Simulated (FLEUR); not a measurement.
System: TiAl₃, space group I4/mmm (No. 139).

Structure:
```yaml
crystal:
  lattice:
    - [-1.91111, 1.91111, 4.28067]
    - [1.91111, -1.91111, 4.28067]
    - [1.91111, 1.91111, -4.28067]
  atoms:
    - { symbol: Ti, position: [0.00000, 0.00000, 0.00000] }
    - { symbol: Al, position: [0.25000, 0.75000, 0.50000] }
    - { symbol: Al, position: [0.75000, 0.25000, 0.50000] }
    - { symbol: Al, position: [0.50000, 0.50000, 0.00000] }
```

How it was computed, with FLEUR MaX-R8.1 (later development tree): all-electron LAPW DFT, no spin polarisation; energies at scaled volumes of the given cell, shape and fractions fixed, counted from the fit's minimum, third-order Birch-Murnaghan fit. Level: PBE.

- k mesh: 10×10×10
- occupations: Fermi–Dirac
- smearing width: 0.05 eV
- potentials: all electron
- program settings: basis FLAPW, kmax 4.56 1/bohr

Describe the result: the energy against volume. The volume takes the values 14.70, 15.01, 15.63, 16.26, 16.57 Å³/atom.

A third-order Birch–Murnaghan fit gives V0 = 15.93 Å³/atom, B0 = 106 GPa and B′ = 4.0. The energy is 36.06 meV/atom at volume 14.70 Å³/atom and 7.98 meV/atom at 16.57 Å³/atom; the lowest computed point is at volume 15.63 Å³/atom (1.87 meV/atom), and no other minimum shows among the points.

```csv
volume (Å³/atom),energy (meV/atom)
14.70,36.06
15.01,19.40
15.63,1.87
16.26,2.17
16.57,7.98
```

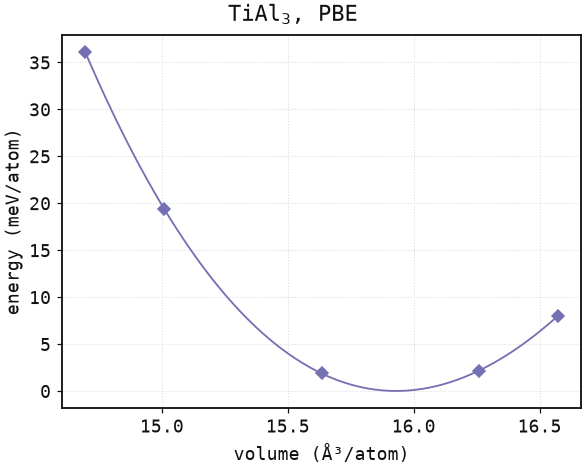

Keep in mind: the atomic fractions, and in a volume scan the shape, are frozen while scaling, which makes layered, chain and framework solids too stiff.
